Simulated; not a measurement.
```
CELL_PARAMETERS angstrom
3.75651 0.00000 0.00000
-1.87826 3.25323 0.00000
0.00000 0.00000 26.66794
ATOMIC_POSITIONS crystal
Si 0.00000 0.00000 0.31873
Co 0.66667 0.33333 0.34749
Si 0.33333 0.66667 0.37624
Si 0.66667 0.33333 0.43375
Co 0.33333 0.66667 0.46424
Si 0.00000 0.00000 0.49307
Si 0.33333 0.66667 0.54900
Co 0.00000 0.00000 0.57964
Si 0.66667 0.33333 0.60009
Ru 0.66667 0.33333 0.68103
```

Relaxed with some atoms or directions held in place (force components of up to 0.5 eV/Å remain); spin-polarised.

These are results of DFT PBEsol, scalar-relativistic, plane waves, PAW, not measurements.

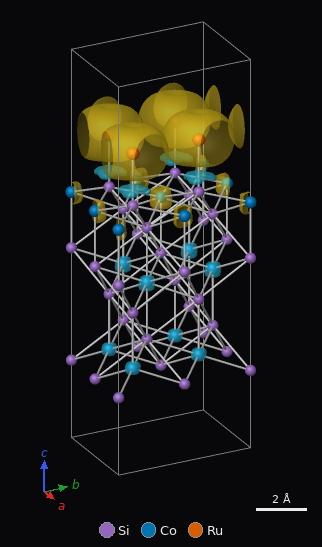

Co3Si6Ru (slab). Isosurfaces of the magnetisation density (up minus down) at +0.015 (yellow) and −0.015 e/Å³ (cyan), seen slightly off an axis. Sticks mark near contacts.

Core electrons are frozen (PAW), and the valence fields are smoothed inside the atomic spheres.

**Describe the spin distribution.**

The largest spin moments sit on Ru: +1.0 μB in one cell of 10 atoms: a single local moment. The cell of the calculation (10 atoms) carries 1.4 μB of net spin moment.

Time and hardware: the PBEsol relaxation behind this (10 atoms in its input) took 5.5 min (wall time) on 2 threads of Arm Neoverse V1, with a peak memory of 0.91 GiB. Launch command: `dft run input.yaml --threads 2 --pin off --max-ram 5120MiB --backend cpu --events-out ev --progress --plain --runs-dir out`. The host was shared, so the time is rough. The program was a development build.
